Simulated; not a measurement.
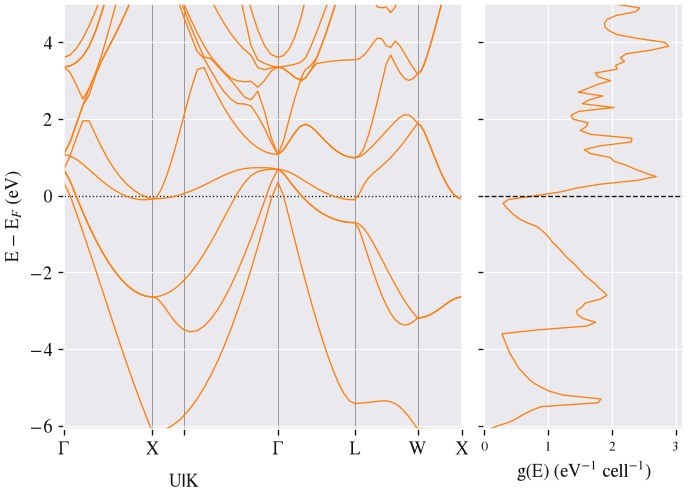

Band structure and density of states. Energies are counted from the Fermi level.

Q: Which system does the plot belong to?
A. BaS, space group Fm-3m (No. 225), 2 atoms in the cell; PBE
B. Cs, space group I4_1/amd (No. 141), 2 atoms in the cell; PBE
C. LiIn, space group Fd-3m, 4 atoms in the cell; PBE

A: C. A metal: bands cross the Fermi level along this path. A face-centred cubic lattice: the path Γ–X–U|K–Γ–L–W–X runs through the special points of its Brillouin zone. The density of states at the Fermi level isn't well fixed here: it changes fast, and within 0.3 eV it runs from 0.29 to 1.8 per eV and cell.

Method: DFT PBE, scalar-relativistic, plane waves, PAW, no spin polarisation, 12×12×12 k mesh, 420 eV cutoff, Gaussian smearing of 0.1 eV.

Time and hardware: 3 timed runs behind this (PBE single point) took 12 to 95 s of wall time each, on one thread of Arm Neoverse V2 or Intel Xeon Platinum 8488C (Sapphire Rapids), where recorded. Some shared hosts; development build.
